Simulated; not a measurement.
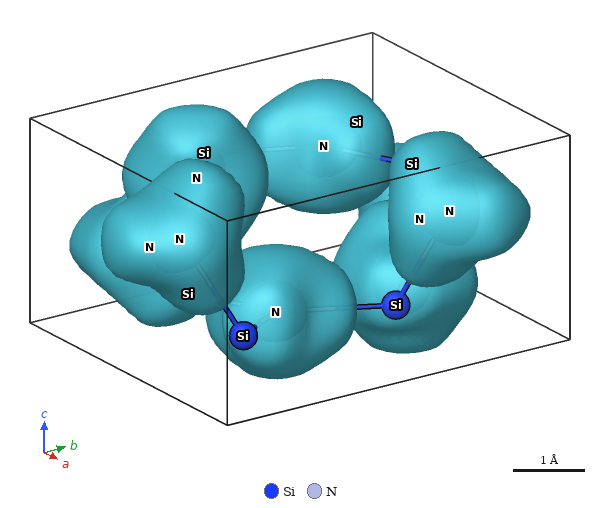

The picture shows: Si₃N₄. Isosurface of the ELF at 0.7 (cyan), seen slightly off an axis. Core shells and regions of very low density are left out. Sticks mark near contacts.

Space group P6₃/m; a cell that goes back to a database of computed crystals (as listed there, or changed since), not necessarily the ambient phase; started from the database structure prototype, which need not be the ambient phase; changed on purpose from its base cell (hydrostatic strain +2.0%); computed pressure about −8 GPa in this cell.

The calculation used an electronic-structure code, DFT, PBE, plane waves, PAW.

In a PAW calculation such maps are meaningful between the atoms, not at the nuclei.

Describe the localisation domains.

The ELF exceeds this value in eight regions on N in which the atom's valence shell and bonds are merged, counted in one cell of 14 atoms. Regions shared between cells count once. Along the contacts the grid gives the following. Si–N (1.76 Å): the ELF peaks at about 0.90 between the atoms (a polar covalent bond).

Does the calculation give a band gap?

It is gapped, with a Kohn–Sham gap of 4.1 eV on the k-point mesh, an upper bound to the gap of this method.

The PBE single point behind this (14 atoms in its input) took 5.5 s of wall time on one NVIDIA H100 GPU, with 2 threads of AMD EPYC 7R13 (Zen 3). The host was shared with other jobs. The program was a development build.
